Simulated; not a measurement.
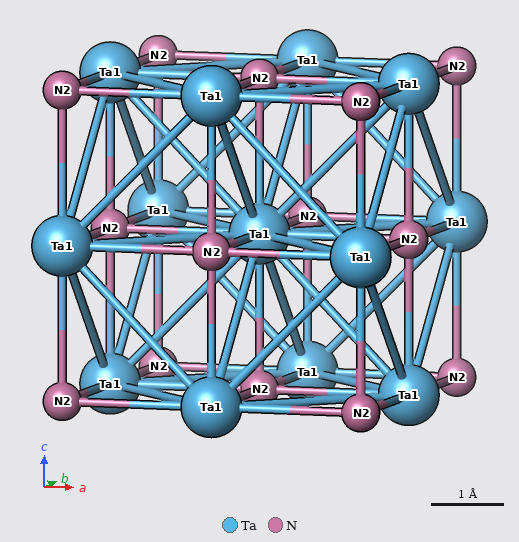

This is a symmetric starting cell of TaN. The picture is a ball-and-stick view of the conventional cell (4 times the calculation's cell), seen slightly off an axis. Lengths and directions refer to the drawn axes.

Level of theory: DFT PBE, scalar-relativistic, plane waves, PAW. Settings: plane-wave cutoff 420 eV; k-point mesh 16 × 16 × 16; occupations gaussian; smearing width 0.1 eV; no spin polarisation.

Change: All lengths are scaled by −0.9 % (volume −2.6 %), the atoms keeping their fractional coordinates. No relaxation follows. The starting cell wasn't computed here and needn't be at equilibrium, so the pressure needn't be due to the change alone.

### Predict the response.

The pressure is 25.7 GPa (not all of it need come from the change, since the unchanged cell can be under pressure at this level too). All forces vanish by symmetry. Near-neighbour distances before and after: Ta–Ta 3.082 → 3.054 Å, N–Ta 2.179 → 2.160 Å. The space group stays Fm-3m (No. 225).

Cost: the PBE single point behind this (2 atoms in its input) took 7.6 s of wall time on one thread (processor not recorded). Launch command: `dft run input.yaml --threads 1 --pin off --max-ram 1331MiB --backend cpu --events-out ev --progress --plain --runs-dir out`. The program was a development build.
